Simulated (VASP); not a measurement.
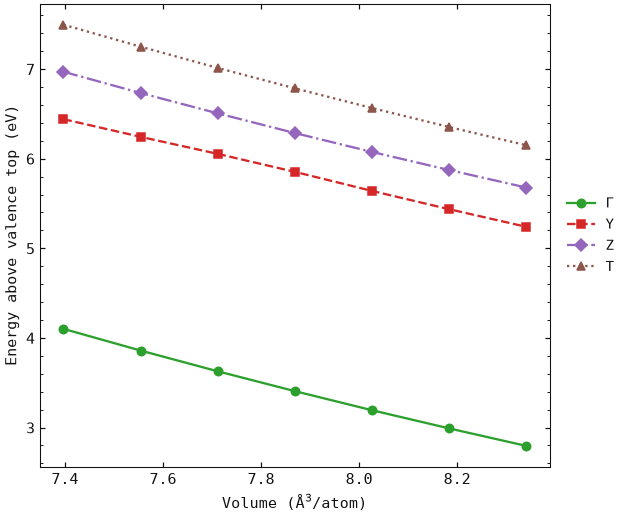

Lowest conduction level at each named k point, counted from the valence-band top at Γ. In reduced coordinates of the cell that was run, Y is (0, 0.5, 0), Z is (0, 0, 0.5) and T is (0, 0.5, 0.5).

System: GaHO₂, space group Pmn2_1, 8 atoms in the cell. The cell is scaled at fixed shape and fractional positions. At 7.87 Å³/atom, a = 2.96 Å, b = 4.33 Å, c = 4.90 Å, α = 90.00°, β = 90.00°, γ = 90.00°. Computed with VASP 6.6.1: PBE, VASP PAW PBE potentials, release 64 (Ga_d, O, H), no spin polarisation, no spin-orbit coupling, 9×6×6 k mesh, 520 eV cutoff.

Question: How does each level move from 7.40 Å³/atom to 8.34 Å³/atom?

Answer: Γ falls by 1.31 eV, Y falls by 1.20 eV, Z falls by 1.29 eV and T falls by 1.35 eV.

Question: Which of these conduction levels is lowest, and does that change?

Answer: The lowest is the one at Γ, over the whole range, so among these points the gap stays direct.

Question: What are the deformation potentials dE/d ln V?

Answer: Straight lines against ln V have slopes of −10.9 eV at Γ, −10.0 eV at Y, −10.8 eV at Z and −11.2 eV at T.

The values:
| volume | Γ (eV) | Y (eV) | Z (eV) | T (eV) | pressure (GPa) |
| --- | --- | --- | --- | --- | --- |
| 7.40 Å³/atom | 4.10 | 6.44 | 6.97 | 7.50 | 24.4 |
| 7.55 Å³/atom | 3.86 | 6.24 | 6.73 | 7.25 | 18.6 |
| 7.71 Å³/atom | 3.63 | 6.05 | 6.51 | 7.01 | 13.3 |
| 7.87 Å³/atom | 3.41 | 5.85 | 6.29 | 6.78 | 8.6 |
| 8.03 Å³/atom | 3.19 | 5.64 | 6.07 | 6.56 | 4.3 |
| 8.18 Å³/atom | 2.99 | 5.44 | 5.87 | 6.35 | 0.5 |
| 8.34 Å³/atom | 2.79 | 5.24 | 5.68 | 6.15 | −3.0 |

LDA, GGA and most meta-GGA functionals understate gaps. The cell comes from a database of computed structures, and whether it is the stable form of this composition wasn't checked.

Wall time of the runs with 8 atoms in the input: PBE single point, 56 s; PBE equation of state (6 runs), 68 to 78 s each. They ran on one MPI rank of Intel Xeon 6975P-C (Granite Rapids). Launch command: `mpirun -np 1 vasp_std > vasp.out`. This isn't a like-for-like benchmark. The hosts were shared with other jobs.
